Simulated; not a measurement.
## Co$_{3}$Si: geometry relaxation (part 2 of 3)

Continued. System: Co$_{3}$Si (8 atoms in the cell). Method: DFT r2SCAN, scalar-relativistic, plane waves, PAW, spin-polarised; cutoff 500 eV, 12×12×10 k-mesh, Gaussian smearing of 0.1 eV, collinear spins. The structure derives from a Materials Project entry.

Geometry of the input (Å; fractional positions):
```
4.9765  0.0000  0.0000
-2.4882  4.3097  0.0000
0.0000  0.0000  3.9728
Co 0.1675  0.3349  0.7500
Co 0.6651  0.8325  0.7500
Co 0.1675  0.8325  0.7500
Co 0.8325  0.6651  0.2500
Co 0.3349  0.1675  0.2500
Co 0.8325  0.1675  0.2500
Si 0.6667  0.3333  0.7500
Si 0.3333  0.6667  0.2500
```

The program's output, continued
```
relax step   3: F+E_penalty+E_count = -32068.63459513 eV  Δ(F+E_penalty+E_count) = -2.702e-2 eV  max|allowed force component| = 3.298e-2 eV/Å  Δτ_max = 0.0079 Å  P = +0.108 GPa  Ω = 84.664 Å³  energy of the carried Pulay correction = +3.743e-4 eV  (10 SCF iters, dr2 threshold 8.00e-7 eV, accepted)
SCF 4 converged in 7 iterations: F = -32068.635438 eV  dr2 = 1.61e-8
relax step   4: F+E_penalty+E_count = -32068.63543840 eV  Δ(F+E_penalty+E_count) = -8.433e-4 eV  max|allowed force component| = 3.036e-3 eV/Å  Δτ_max = 0.0013 Å  P = -0.028 GPa  Ω = 84.691 Å³  energy of the carried Pulay correction = +3.559e-4 eV  (7 SCF iters, dr2 threshold 8.00e-7 eV, accepted)
SCF 5 converged in 12 iterations: F = -32068.635368 eV  dr2 = 5.17e-12
relax step   5: F+E_penalty+E_count = -32068.63536757 eV  Δ(F+E_penalty+E_count) = +7.084e-5 eV  max|allowed force component| = 2.914e-3 eV/Å  Δτ_max = 0.0000 Å  P = -0.032 GPa  Ω = 84.691 Å³  stress off target by 5.69e-2 GPa  SCF on the basis re-selected at this cell (its energy is not comparable with the rows above)  (12 SCF iters)
SCF 6 converged in 9 iterations: F = -32068.635370 eV  dr2 = 1.68e-9
relax step   6: F+E_penalty+E_count = -32068.63537030 eV  Δ(F+E_penalty+E_count) = -2.738e-6 eV  max|allowed force component| = 7.753e-3 eV/Å  Δτ_max = 0.0005 Å  P = -0.000 GPa  Ω = 84.680 Å³  energy of the carried Pulay correction = +7.625e-6 eV  (9 SCF iters, dr2 threshold 8.10e-9 eV, rejected (line search))
SCF 7 converged in 10 iterations: F = -32068.635376 eV  dr2 = 1.69e-11
relax step   7: F+E_penalty+E_count = -32068.63537617 eV  Δ(F+E_penalty+E_count) = -8.606e-6 eV  max|allowed force component| = 1.188e-3 eV/Å  Δτ_max = 0.0001 Å  P = -0.011 GPa  Ω = 84.684 Å³  energy of the carried Pulay correction = +4.939e-6 eV  (10 SCF iters, accepted)
iter 1 solved again at ethr=7.34e-8 eV; its pass at ethr=3.10e-3 eV (dr2=8.07e-5 eV) is discarded
SCF iter   1: F=—  HF=-32068.635362 eV  |F-HF|=—  |Δ(HF+E_count)|=         —  Δρ=7.58e-5 (↑5.35e-5 ↓7.58e-5)  dr2=7.93e-6  dr2_τ=2.23e-8  dr2_m=1.30e-7  M=7.878 μB ∫|m|=9.357 μB  β_m=1.00  ethr=7.34e-8  ⟨swp⟩=3.8  Hψ=108261  notcnv=0
preconditioner: auto → none  [metal: Δε(μ)=0.005 eV  Ē_g=8.306 eV  σ=0.100 eV  W_gap=0.03  n_scr=8 (ndim 8)  ℏωp=31.8 eV  f_vac=0.001  D(μ)=4.52/eV (n_scr^D=46)]
SCF iter   2: F=—  HF=-32068.635374 eV  |F-HF|=—  |Δ(HF+E_count)|=   1.16e-5  Δρ=6.82e-5 (↑5.83e-5 ↓6.82e-5)  dr2=7.78e-6  dr2_τ=4.07e-8  dr2_m=3.72e-8  M=7.879 μB ∫|m|=9.358 μB  β_m=1.00  ethr=7.21e-9  ⟨swp⟩=2.0  Hψ=23637  notcnv=0  κ⁻¹=1.0e0(r=1)
SCF iter   3: F=—  HF=-32068.635372 eV  |F-HF|=—  |Δ(HF+E_count)|=   1.62e-6  Δρ=3.86e-5 (↑2.39e-5 ↓3.86e-5)  dr2=1.92e-6  dr2_τ=6.16e-9  dr2_m=5.22e-8  M=7.879 μB ∫|m|=9.358 μB  β_m=1.00  ethr=7.07e-9  ⟨swp⟩=2.2  Hψ=20886  notcnv=0  κ⁻¹=1.9e-3(r=2)
SCF iter   4: F=—  HF=-32068.635372 eV  |F-HF|=—  |Δ(HF+E_count)|=   2.68e-7  Δρ=2.70e-5 (↑1.70e-5 ↓2.70e-5)  dr2=9.60e-7  dr2_τ=2.47e-9  dr2_m=2.45e-8  M=7.879 μB ∫|m|=9.358 μB  β_m=1.00  ethr=1.75e-9  ⟨swp⟩=1.0  Hψ=16416  notcnv=0  κ⁻¹=4.2e-5(r=3)
SCF iter   5: F=—  HF=-32068.635372 eV  |F-HF|=—  |Δ(HF+E_count)|=   2.18e-7  Δρ=1.20e-5 (↑8.21e-6 ↓1.20e-5)  dr2=2.03e-7  dr2_τ=4.64e-10  dr2_m=3.58e-9  M=7.879 μB ∫|m|=9.358 μB  β_m=1.00  ethr=8.73e-10  ⟨swp⟩=1.1  Hψ=16478  notcnv=0  κ⁻¹=4.7e-6(r=4)
SCF iter   6: F=—  HF=-32068.635372 eV  |F-HF|=—  |Δ(HF+E_count)|=   1.55e-8  Δρ=9.05e-6 (↑6.16e-6 ↓9.05e-6)  dr2=1.14e-7  dr2_τ=2.70e-10  dr2_m=2.08e-9  M=7.879 μB ∫|m|=9.358 μB  β_m=1.00  ethr=1.84e-10  ⟨swp⟩=1.0  Hψ=16416  notcnv=0  κ⁻¹=1.3e-6(r=5)
SCF iter   7: F=—  HF=-32068.635372 eV  |F-HF|=—  |Δ(HF+E_count)|=   5.79e-9  Δρ=6.94e-6 (↑4.73e-6 ↓6.94e-6)  dr2=6.56e-8  dr2_τ=1.78e-10  dr2_m=1.25e-9  M=7.879 μB ∫|m|=9.358 μB  β_m=1.00  ethr=1.03e-10  ⟨swp⟩=1.0  Hψ=16416  notcnv=0  κ⁻¹=1.7e-7(r=6)
SCF iter   8: F=—  HF=-32068.635372 eV  |F-HF|=—  |Δ(HF+E_count)|=  5.97e-10  Δρ=5.89e-6 (↑4.06e-6 ↓5.89e-6)  dr2=4.75e-8  dr2_τ=1.33e-10  dr2_m=8.53e-10  M=7.879 μB ∫|m|=9.358 μB  β_m=1.00  ethr=5.97e-11  ⟨swp⟩=1.0  Hψ=16416  notcnv=0  κ⁻¹=6.4e-8(r=7)
SCF iter   9: F=—  HF=-32068.635372 eV  |F-HF|=—  |Δ(HF+E_count)|=  4.77e-10  Δρ=4.57e-6 (↑3.20e-6 ↓4.57e-6)  dr2=2.88e-8  dr2_τ=8.50e-11  dr2_m=4.84e-10  M=7.879 μB ∫|m|=9.358 μB  β_m=1.00  ethr=4.32e-11  ⟨swp⟩=1.0  Hψ=16416  notcnv=0  κ⁻¹=2.8e-9(r=8)
SCF iter  10: F=—  HF=-32068.635372 eV  |F-HF|=—  |Δ(HF+E_count)|=  8.91e-10  Δρ=3.81e-6 (↑2.68e-6 ↓3.81e-6)  dr2=2.01e-8  dr2_τ=5.78e-11  dr2_m=3.33e-10  M=7.879 μB ∫|m|=9.358 μB  β_m=1.00  ethr=2.62e-11  ⟨swp⟩=1.0  Hψ=16416  notcnv=0  κ⁻¹=2.2e-8(r=8)
SCF iter  11: F=—  HF=-32068.635372 eV  |F-HF|=—  |Δ(HF+E_count)|=   4.83e-9  Δρ=9.72e-8 (↑9.72e-8 ↓6.92e-8)  dr2=3.11e-12  dr2_τ=3.92e-13  dr2_m=2.59e-12  M=7.879 μB ∫|m|=9.358 μB  β_m=1.00  ethr=1.82e-11  ⟨swp⟩=1.0  Hψ=16416  notcnv=0  κ⁻¹=8.9e-8(r=8)
SCF iter  12: F=-32068.635372 eV  HF=-32068.635372 eV  |F-HF|=3.64e-12  |Δ(HF+E_count)|=  1.20e-10  Δρ=8.67e-8 (↑6.64e-8 ↓8.67e-8)  dr2=1.49e-11  dr2_τ=6.53e-14  dr2_m=1.48e-13  M=7.879 μB ∫|m|=9.358 μB  ethr=1.00e-12  ⟨swp⟩=4.3  Hψ=68609  notcnv=0
SCF 8 converged in 12 iterations: F = -32068.635372 eV  dr2 = 1.49e-11
relax step   8: F+E_penalty+E_count = -32068.63537151 eV  Δ(F+E_penalty+E_count) = +4.663e-6 eV  max|allowed force component| = 1.187e-3 eV/Å  Δτ_max = 0.0000 Å  P = -0.011 GPa  Ω = 84.684 Å³  stress off target by 2.74e-2 GPa  SCF on the basis re-selected at this cell (its energy is not comparable with the rows above)  (12 SCF iters)
```

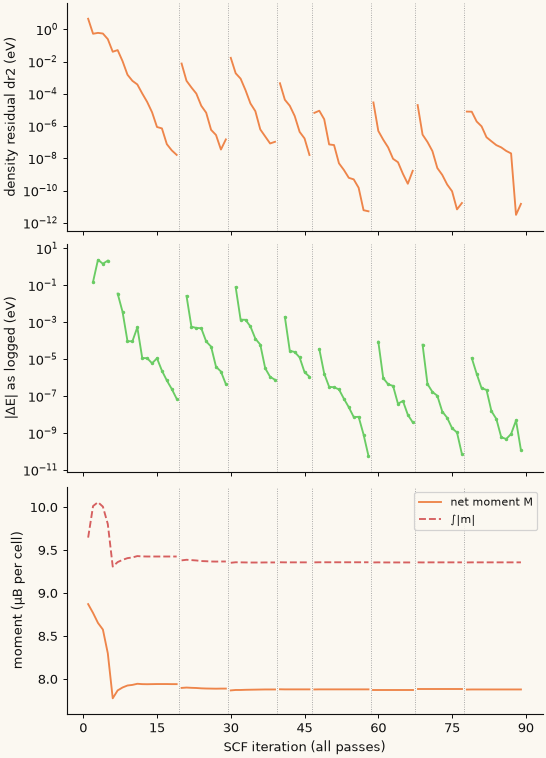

**Figure 1.** Convergence of the self-consistent field: density residual dr2, size of the energy change and magnetic moment against the SCF iteration. The dotted lines part the SCF passes of the relaxation: geometry steps, rejected trials and re-solves on a re-selected basis. The 8 passes take 7 to 19 iterations each, 89 in all. The net moment goes from 8.9 to 7.9 μB per cell.

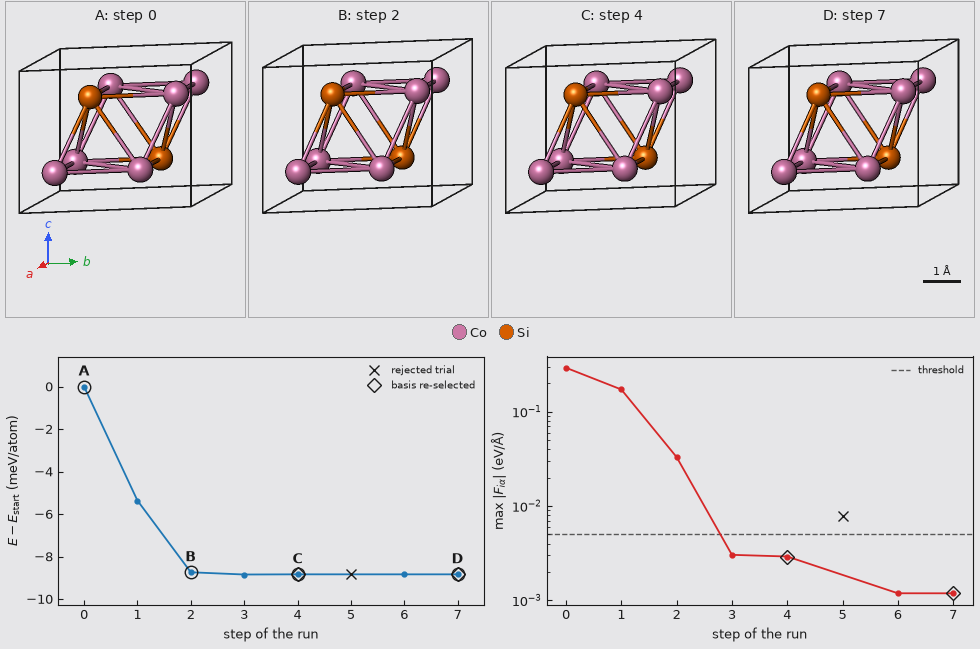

**Figure 2.** Frames of the relaxation (ball-and-stick view of the cell of the calculation, seen slightly off an axis) above the curves, on which the letters mark them (the first geometry is step 0 here and step 1 in the log).

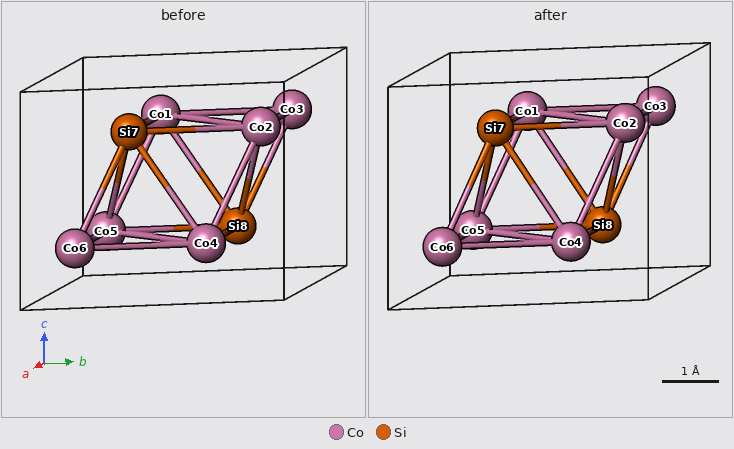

**Figure 3.** Before (left) and after (right) the relaxation, at one scale (ball-and-stick view of the cell of the calculation, seen slightly off an axis). The largest moves relative to the cell, 0.012 Å, are those of Co1, Co2, Co3, Co4, Co5 and Co6. Si stays in place. Cell: a = b 4.976 → 4.909 Å (−1.4 %), c 3.973 → 4.058 Å (+2.1 %). Volume −0.6 %. Among the contacts that change: Co1–Co2 2.476 → 2.422 Å, Co1–Si7 2.488 → 2.455 Å, Co1–Co5 2.456 → 2.486 Å, Co1–Si8 2.447 → 2.464 Å. The space group stays P6_3/mmc (No. 194). The energy falls by 8.8 meV per atom in 5 geometry steps. The largest force component goes from 0.29 to 0.0012 eV/Å. The pressure goes from −1.54 to −0.01 GPa. The line search rejected the trial step at point 5 (counted from 0) and went back. The energy change given includes the shifts at the re-selections in mid-walk, which come without any move. A last SCF at the same geometry on a re-selected plane-wave basis shifts the energy by +0.0 meV per atom. (Atoms are counted from 1 in the order of the input.)

```
basis re-selected at this cell: Δ(F+E_penalty+E_count) = +4.663e-6 eV, ΔP = +0.000 GPa vs the last step (what re-selecting the basis moved, of the pressure what is left beyond the Pulay correction that the steps carried, after the strain that the cell walked since its last selection, with what the two solves' SCF thresholds leave and, on support functions, any second-order correction that the steps lacked; it is no measure of the basis error at this ecutwfc). This SCF's stress stands 2.74e-2 GPa from its target on what of the cell is left free (relax.cell.stress_tol is 5.00e-2 GPa) and its largest allowed force component is 1.19e-3 eV/Å (relax.f_tol is 5.00e-3 eV/Å): within both
SCF converged after 12 iterations
Stability not checked: this state was not tested for a lower state beside it, because the mixer in use, unlike msr1, does not test its closes by its own steps (another_mixer; see scf.mixing.algorithm and scf.lower_state_search)
Magnetization: 7.8788 μB (58.9394 up, 51.0606 down)
Absolute magnetization: 9.3620 μB (∫|ρ↑−ρ↓|, with the PAW one-centre terms)
Spin contamination: 0.2329 ħ² per cell (⟨S²⟩ above its minimum at these occupations)
Per-site moments (μB) at R_I (Å): [(1.426198962788048, 0.9989577186132258), (1.4261989627880458, 0.9989577186132256), (1.4261989627880467, 0.9989577186132256), (1.4261989627880478, 0.9989577186132256), (1.4261989627880467, 0.9989577186132256), (1.4261989627880471, 0.9989577186132256), (-0.0811348054457943, 1.0125100173251054), (-0.08113480544579423, 1.0125100173251054)]
Free energy (F): -32068.635372 eV
Harris-Foulkes:  -32068.635372 eV  (|F-HF|=3.64e-12)
Internal energy: -32068.612783 eV  (E = F + TS)
E sigma→0 (E₀):  -32068.624077 eV
Entropy (-TS):   -0.022588 eV (-2.824 meV/atom)
Fermi energy:    18.348196 eV
--- Per-component energies (eV) ---
  E_band       = -1565.127064
  E_kinetic    = 2825.253178
  E_local      = -19126.579277  (includes V_loc(G=0)·N_el)
  E_nonlocal   = 2794.674350
  E_hartree    = 8201.285384
  E_xc         = -1055.625679
  E_vxc        = -1490.313461  (∫ρ·V_xc dr)
  E_paw        = -10189.322089  (= ΣΔE_a)
  E_vpaw       = -3063.940723  (= ΣTr[D̂ρ^β])
  E_aug_tail   = 0.000212  (compensation charges beyond the density's cutoff)
  E_vtau       = 93.208553  (kinetic-family band-sum trace: ∫τ·v_τ [+ j·A + Jᵃ·Aᵃ] dr)
  E_ewald      = -15516.374758
  E_core_change = -1.924103  (= ΣΔE_core)
  E_smearing   = -0.022588  (= −TS)
  E_closure    = -0.000000  (closes the sum)
  Σ components = -32068.635372   (vs F -32068.635372, Δ=0.00e0)
--- Forces (eV/Å), atoms counted from 1 ---
  atom   1  Co     0.00000000     0.00118679     0.00000000
  atom   2  Co    -0.00102779    -0.00059339     0.00000000
  atom   3  Co     0.00102779    -0.00059339    -0.00000000
  atom   4  Co     0.00000000    -0.00118679     0.00000000
  atom   5  Co     0.00102779     0.00059339    -0.00000000
  atom   6  Co    -0.00102779     0.00059339     0.00000000
  atom   7  Si    -0.00000000     0.00000000     0.00000000
  atom   8  Si    -0.00000000    -0.00000000     0.00000000
  max |Σ_I F_I| component: 3.48e-17 eV/Å
--- Stress (GPa, compression-positive) ---
       -0.027445      -0.000000       0.000000
       -0.000000      -0.027445       0.000000
        0.000000       0.000000       0.020995
  P = ⅓ Tr σ = -0.0113 GPa (-0.113 kbar)
--- Band table (eV; the first three rows and the last of 228) ---
  k-point 0 ↑: bands = ["-81.5661", "-81.5299", "-81.5247", "-81.5247", "-81.5072", "-81.5072", "-43.7379", "-43.6513", "-43.6513", "-43.6013", "-43.5516", "-43.5462", "-43.5462", "-43.5195", "-43.3761", "-43.3761", "-43.3487", "-43.3487", "-43.0797", "-43.0797", "-43.0303", "-43.0303", "-43.0094", "-42.9324", "5.5264", "9.4251", "12.1617", "12.9389", "12.9389", "13.0492", "13.0492", "13.0568", "13.0644", "13.6357", "13.6357", "13.7634", "13.7634", "13.8927", "14.9582", "14.9582", "15.0287", "15.1114", "15.1405", "15.3041", "15.3041", "16.1401", "16.1401", "16.2697", "16.2697", "16.4042", "16.4042", "16.4750", "16.4750", "17.1938", "17.2522", "17.4375", "17.5814", "18.1311", "18.1311", "18.3024", "19.3112", "19.3112", "20.9301", "22.1575", "24.8323", "24.8323", "25.7586", "25.7586", "26.3641", "26.7800", "26.7800", "27.0564"]
  k-point 1 ↑: bands = ["-81.5652", "-81.5308", "-81.5243", "-81.5243", "-81.5076", "-81.5076", "-43.7337", "-43.6498", "-43.6498", "-43.6024", "-43.5518", "-43.5503", "-43.5503", "-43.5226", "-43.3747", "-43.3747", "-43.3489", "-43.3489", "-43.0778", "-43.0778", "-43.0308", "-43.0308", "-43.0075", "-42.9343", "5.6173", "9.3539", "12.2530", "12.8784", "12.9591", "12.9753", "12.9753", "13.0342", "13.0342", "13.6694", "13.6694", "13.7858", "13.7858", "13.9253", "14.9646", "15.0639", "15.0639", "15.0724", "15.2776", "15.2776", "15.2995", "16.1232", "16.1232", "16.1987", "16.1987", "16.4150", "16.4150", "16.5175", "16.5175", "17.1218", "17.1731", "17.4484", "17.5787", "18.0370", "18.0370", "18.2836", "19.2227", "19.2227", "21.4175", "21.8924", "24.5073", "24.5073", "25.3045", "25.3045", "26.2263", "26.8802", "27.1657", "27.1657"]
```
